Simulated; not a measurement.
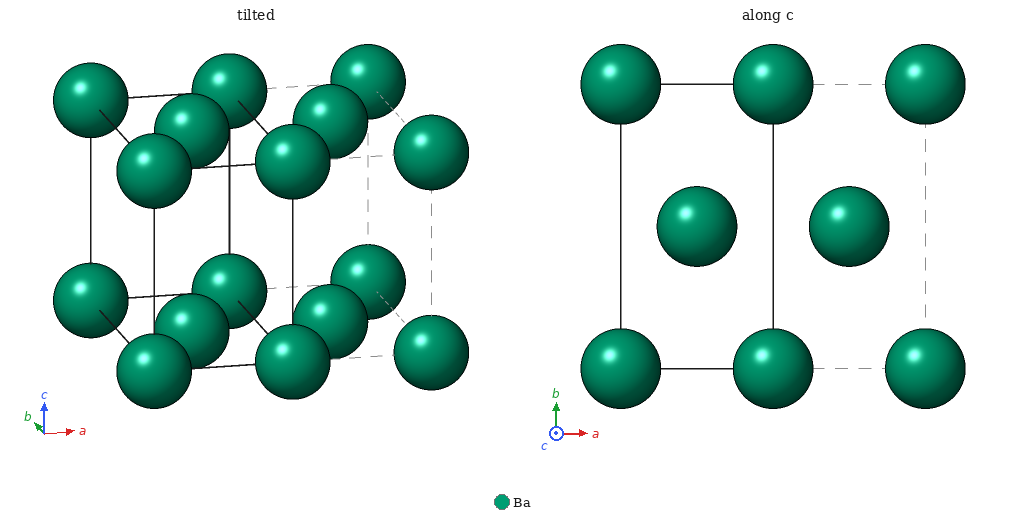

An orthographic spheres-only view of the structure, slightly off an axis and along the c axis. 2×1×1 cells are drawn; the solid outline is the conventional unit cell. Cell: a = 3.754 Å, b = 7.008 Å, c = 5.472 Å, α = 90.00°, β = 90.00°, γ = 90.00°.

In words:

- The element is barium.
- The structure has Cmmm (No. 65) symmetry and a base-centred orthorhombic lattice.
- The cell holds two atoms.
- Around each Ba lie six Ba at about 3.8 to 4.0 Å.

Starting structure: a structure as deposited in the Crystallography Open Database. The cell was then strained or its atoms displaced on purpose. A calculation with the program used it as input.

The PBEsol single point behind this took 17 s of wall time on one thread of Arm Neoverse V1, with a peak memory of 0.45 GiB. The host was shared, so the time is rough. The program was a development build.
